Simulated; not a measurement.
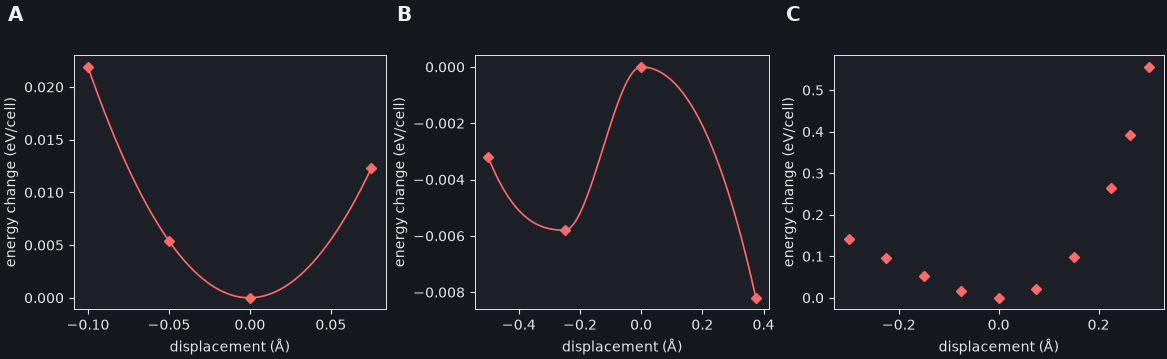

Each panel shows the energy change against displacement for one of these solids: LiF, P6_3mc (No. 186), 9.8 Å³/atom, moved element F, direction [0.0, 0.0, 1.0]; TiPd, P4/mmm (No. 123), 15.3 Å³/atom, moved element Pd, direction [-0.50726, -0.50726, -0.69668]; ZnCu, Cmmm (No. 65), 13.1 Å³/atom, moved element Cu, direction [0.0, 1.0, 0.0].

Calculation: all atoms of one element of a crystal moved along a line, all else fixed, by plane-wave density functional theory with PAW datasets, free energies less that of the undisturbed cell, pressure positive in compression; scalar-relativistic. Level: PBEsol, no spin polarisation.

**Which panel belongs to which solid?**

A is TiPd (energy change from 0.0000 eV/cell to 0.0219 eV/cell); B is ZnCu (energy change from −0.0082 eV/cell to 0.0000 eV/cell); C is LiF (energy change from 0.0000 eV/cell to 0.5559 eV/cell).

For LiF, limits of the calculation: odd k mesh can miss points on the zone edge; reference crystal is not relaxed.

For TiPd, limits of the calculation: reference crystal is not relaxed.

For ZnCu, limits of the calculation: reference crystal is not relaxed.

Cost: 18 of the runs behind this (PBEsol single point; inputs of 2 to 4 atoms) needed 2.8 to 43 s of wall time each (median 3 s), on one thread (processor not recorded). Launch command of the longest: `dft run input.yaml --threads 1 --pin off --max-ram 1228MiB --backend cpu --events-out ev --progress --plain --runs-dir out`. The program was a development build.
